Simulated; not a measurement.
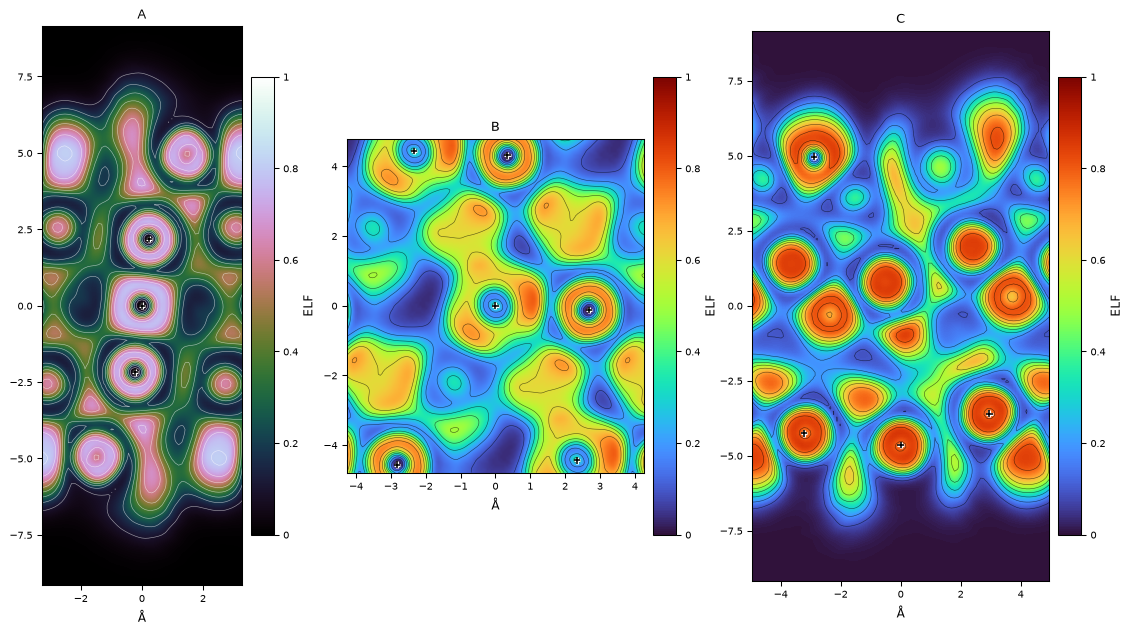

The electron localisation function of 3 systems, each on a plane through atoms (crosses mark nuclei in the plane).

All numbers below come from DFT PBE, scalar-relativistic, plane waves, PAW.

System 1: Hf3N2 (slab), the (110) plane of the calculation cell, a cut from vacuum to vacuum. 

System 2: Ta2C (slab), the (100) plane of the calculation cell, a cut from vacuum to vacuum. Not relaxed (largest force 1.3 eV/Å).

System 3: TaAs2, the (110) plane of the conventional cell. Space group C2/m; a cell that goes back to a database of computed crystals (as listed there, or changed since), not necessarily the ambient phase.

### Match each panel to its system.

Panel A is system 2, Ta2C: the plane holds Ta and C. Ta–C (2.20 Å): the ELF peaks at about 0.75 in the valence shell of C, 0.7 Å from its nucleus, and is about 0.25 at the midpoint. Panel B is system 3, TaAs2: the plane holds As and Ta. Ta–As (2.68 Å): the ELF peaks at about 0.80 between the atoms. Panel C is system 1, Hf3N2: the plane holds Hf and N. Hf–Hf (3.14 Å): the ELF is about 0.35 at the midpoint.

Wall-clock times: PBE single point (15 atoms), 54 s on 4 threads of Intel Xeon at 2.7 GHz; PBE cell relaxation (6 atoms), 2.1 min on 8 threads of Intel Xeon at 2.5 GHz (Skylake/Cascade Lake); PBE relaxation (20 atoms), 38 min on 4 threads of Intel Xeon at 2.5 GHz (Skylake/Cascade Lake). This isn't a like-for-like benchmark. The hosts were shared, and the program was a development build.
